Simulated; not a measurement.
```xyz
2
Lattice="4.3431 0.0000 0.0000 0.0000 4.3431 0.0000 0.0000 0.0000 4.6081" Properties=species:S:1:pos:R:3 pbc="T T T"
Cs    0.0000    0.0000    0.0000
I     2.1716    2.1716    2.3040
```

Space group P4/mmm; started from the measured structure prototype, which need not be the ambient phase; changed on purpose from its base cell (biaxial xy strain -5.8%); computed pressure about 2 GPa in this cell.

Computed with an electronic-structure code, DFT, PBE, plane waves, PAW.

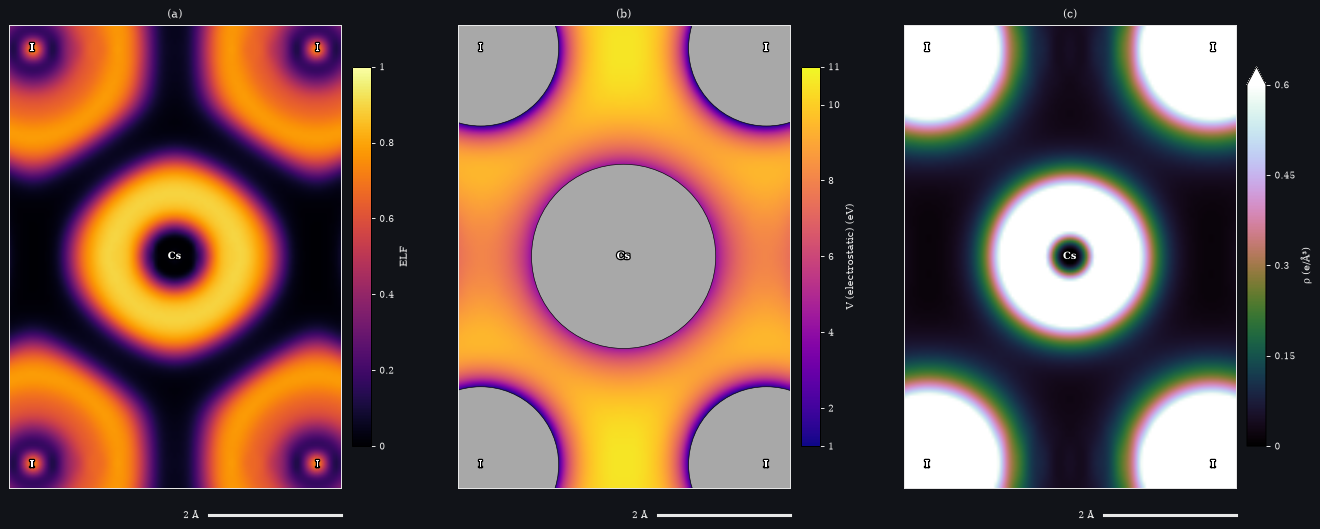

CsI. (a) ELF; (b) electrostatic potential (local pseudopotential plus Hartree) felt by an electron; (c) valence pseudo-density on the (101̄) plane of the conventional cell. Grey discs cover the atomic cores in the potential map.

Describe what can be read from this map.

- The section cuts through Cs and I sites.
- Cs–I (3.84 Å): ρ at the midpoint is about 0.07 e/Å³; the ELF peaks at about 0.80 in the valence shell of I, 1.3 Å from its nucleus, and drops to about 0.05 between the two atoms (an ionic contact with no shared pair).
- Between the atoms the lowest density in this plane is 0.02 e/Å³.
- The features right at Cs lie inside the PAW spheres, where the map follows smoothed inner orbitals and isn't to be read closely.
- Outside the cores the potential energy rises away from the atoms and is highest about 2.2 Å from the nearest atoms; its zero is arbitrary.

Run time: the PBE single point behind this (2 atoms in its input) took 2.6 s on 4 threads of Arm Neoverse N1, with a peak memory of 0.4 GiB. The command was `dft run input.yaml --threads 4 --pin off --max-ram 4608MiB --backend cpu --events-out ev --progress --plain --runs-dir out`. The host was shared with other jobs. The program was a development build.
